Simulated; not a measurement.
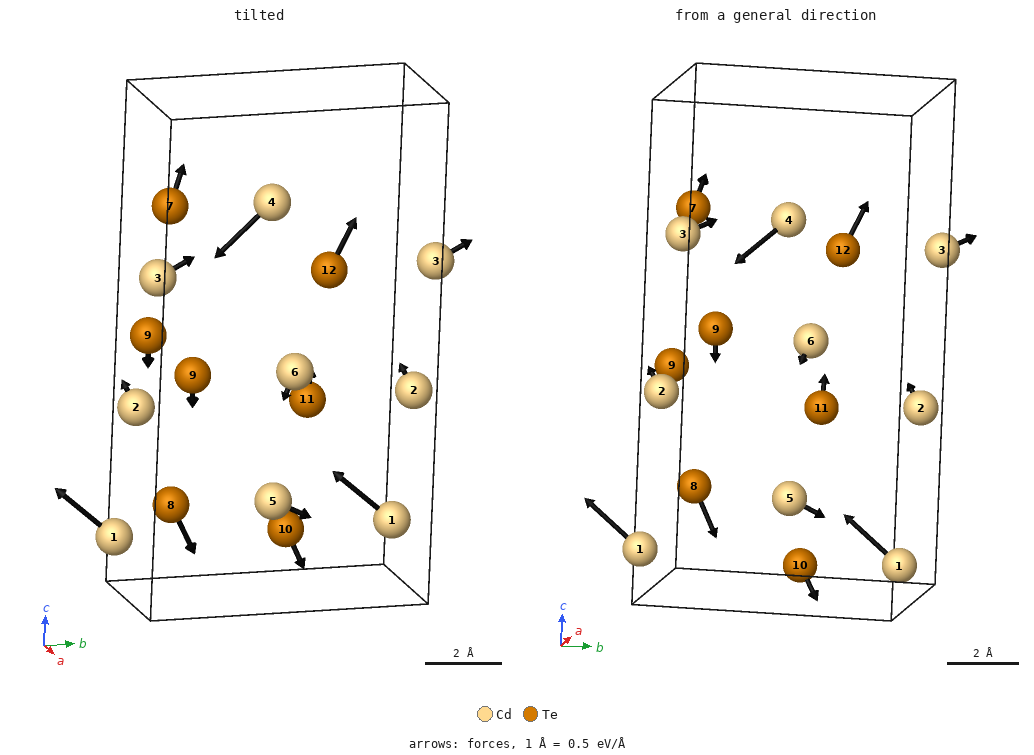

Structure drawing (spheres-only), viewed slightly off an axis and from a general direction. The wireframe shows the simulation cell. The arrows are the computed forces on the atoms.

System: CdTe. The numbers come from an electronic-structure code, DFT PBE, scalar-relativistic, plane waves, PAW, using plane waves up to 420 eV, 7×5×3 k-mesh, Gaussian smearing of 0.05 eV, no spin polarisation.

Q: Judging by the arrows, is the geometry relaxed?

A: No. The atoms still feel forces of up to about 0.84 eV/Å, far above a usual threshold of 0.01 to 0.03 eV/Å.

Q: Name the atom under the greatest force.

A: Cd1 and Cd4, about 0.84 eV/Å.

The initial geometry was a structure listed in the Materials Project. The cell was then strained or its atoms displaced on purpose. A calculation with the program used it as input.

Timing: the PBE single point behind this (12 atoms in its input) took 81 s of wall time on 2 threads of Intel Xeon Platinum 8375C (Ice Lake), with a peak memory of 1.9 GiB. The host was shared with other jobs. The program was a development build.
